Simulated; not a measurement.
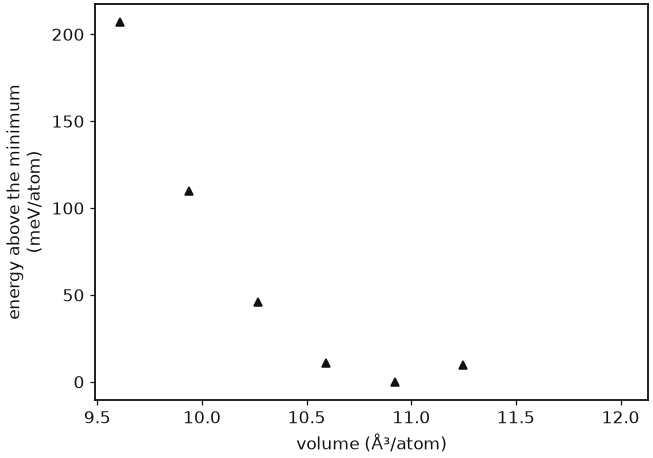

The plot gives the computed energy above the minimum against volume for TaN, space group P-6m2 (No. 187).

Cell as given: a = 2.950 Å, b = 2.950 Å, c = 2.898 Å, α = 90.00°, β = 90.00°, γ = 120.00°; 2 atoms.

Computed with an electronic-structure code: third-order Birch-Murnaghan fit to density functional energies at scaled volumes of the given relaxed cell, shape and atoms relaxed at each volume; energies count from the fitted minimum; plane waves with PAW datasets, Γ-centred k mesh. Level: PBE, no spin polarisation.

- wave cutoff: 420 eV
- k mesh: 18×18×14
- occupations: Gaussian
- smearing width: 0.1 eV

The points at volume 11.576 Å³/atom and 12.013 Å³/atom are left out of the plot. What values does the calculation give there?

| volume (Å³/atom) | energy above the minimum (meV/atom) |
| --- | --- |
| 11.576 | 37.2 |
| 12.013 | 96.6 |

Time and hardware: 8 of the runs behind this (inputs of 2 atoms) needed 59 to 77 s of wall time each (median 66 s), on one thread of AMD EPYC 7R43 (Zen 3) or Arm Neoverse V2. The hosts were shared, so the times are rough. The program was a development build.
